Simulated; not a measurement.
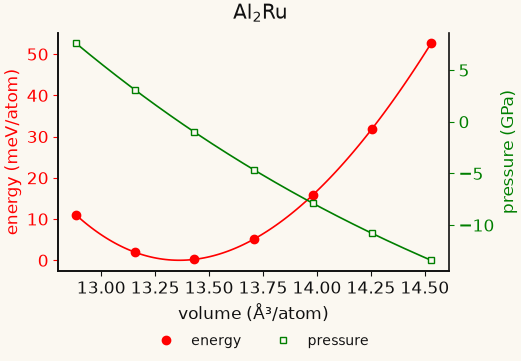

Method: plane-wave DFT, no spin polarisation; energies at scaled volumes of the given cell, shape and fractions fixed, counted from the fit's minimum, third-order Birch-Murnaghan fit. Level: LDA.

- k mesh: 12×12×12
- occupations: Fermi–Dirac
- smearing width: 0.05 eV
- potentials: built-in PAW
- wave cutoff: 420 eV
- density cutoff: 1680 eV

Cell as given: a = 4.764 Å, b = 4.764 Å, c = 4.764 Å, α = 141.76°, β = 141.76°, γ = 55.19°; 3 atoms.

**Figure.** Energy and pressure against volume for Al₂Ru, space group I4/mmm (No. 139).

A third-order Birch–Murnaghan fit gives V0 = 13.36 Å³/atom, B0 = 192 GPa and B′ = 4.4. The energy is 10.95 meV/atom at volume 12.88 Å³/atom and 52.60 meV/atom at 14.53 Å³/atom; the lowest computed point is at volume 13.43 Å³/atom (0.22 meV/atom). The pressure falls from 7.58 GPa at volume 12.88 Å³/atom to −13.40 GPa at 14.53 Å³/atom, and changes sign near 13.36 Å³/atom.

Keep in mind: the atomic fractions, and in a volume scan the shape, are frozen while scaling, which makes layered, chain and framework solids too stiff.

Time and hardware: the LDA equation of state behind this (3 atoms in its input) needed 20 s (wall time) on 2 threads of Arm Neoverse V2. The host was shared, and the program was a development build.
